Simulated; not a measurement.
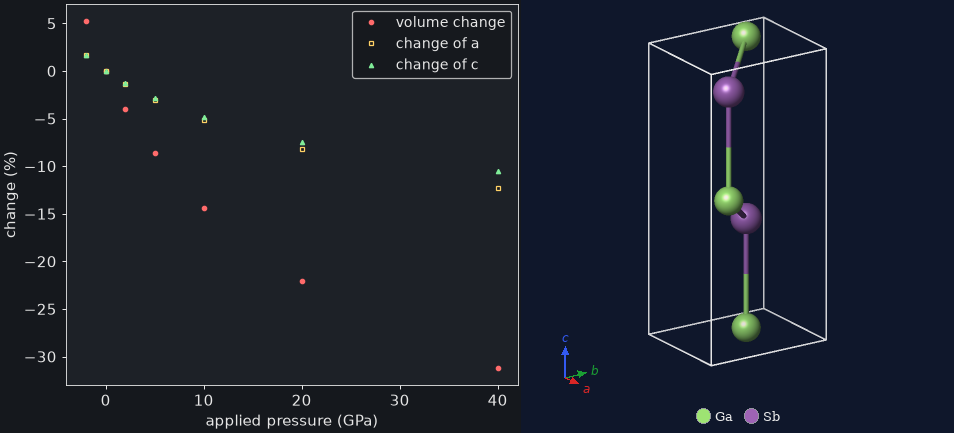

The picture above shows the volume change, change of a and change of c against applied pressure for GaSb, space group P6_3mc (No. 186). The conventional cell is drawn beside the plot.

Starting cell:
```cif
data_structure
_symmetry_space_group_name_H-M 'P 1'
_symmetry_Int_Tables_number 1
_cell_length_a 4.3798
_cell_length_b 4.3798
_cell_length_c 7.2162
_cell_angle_alpha 90.000
_cell_angle_beta 90.000
_cell_angle_gamma 120.000
_cell_volume 119.88
loop_
_atom_site_label
_atom_site_type_symbol
_atom_site_fract_x
_atom_site_fract_y
_atom_site_fract_z
_atom_site_occupancy
Ga1 Ga 0.66667 0.33333 0.50040 1
Ga2 Ga 0.33333 0.66667 0.00040 1
Sb1 Sb 0.66667 0.33333 0.87450 1
Sb2 Sb 0.33333 0.66667 0.37450 1
```

Computed with an electronic-structure code: volume, enthalpy and cell of a crystal along a series of hydrostatic pressures at zero temperature, keeping its symmetry; changes are against the given cell; the k mesh follows the cell and the gap; plane waves with PAW datasets, Γ-centred k mesh. Level: PBE, no spin polarisation.

```tsv
setting	value
wave cutoff	420 eV
occupations	Gaussian
k mesh at zero pressure	12×12×6
smearing width at zero pressure	0.1 eV
```

The change of b equals the change of a.

What does the volume change do across the range?

Answer. It falls from 5.26 % at applied pressure −2 GPa to −31.21 % at 40 GPa.

Read off the course of the change of a.

Answer. It falls from 1.73 % at applied pressure −2 GPa to −12.33 % at 40 GPa.

Read off the course of the change of c.

Answer. It falls from 1.71 % at applied pressure −2 GPa to −10.49 % at 40 GPa.

Caveats: a crossing between the sampled k points may be missed; the gap is small or closes, and spin-orbit coupling could change it.

Run times: 7 timed runs behind this (inputs of 4 atoms) took 69 s to 2.3 min of wall time each (median 91 s), on one thread of Intel Xeon Platinum 8488C (Sapphire Rapids). For example: PBE cell relaxation, 2 min. Launch command: `dft run input.yaml --threads 1 --pin off --max-ram 2560MiB --backend cpu --events-out ev --progress --plain --runs-dir out`. The hosts were shared, and the program was a development build.
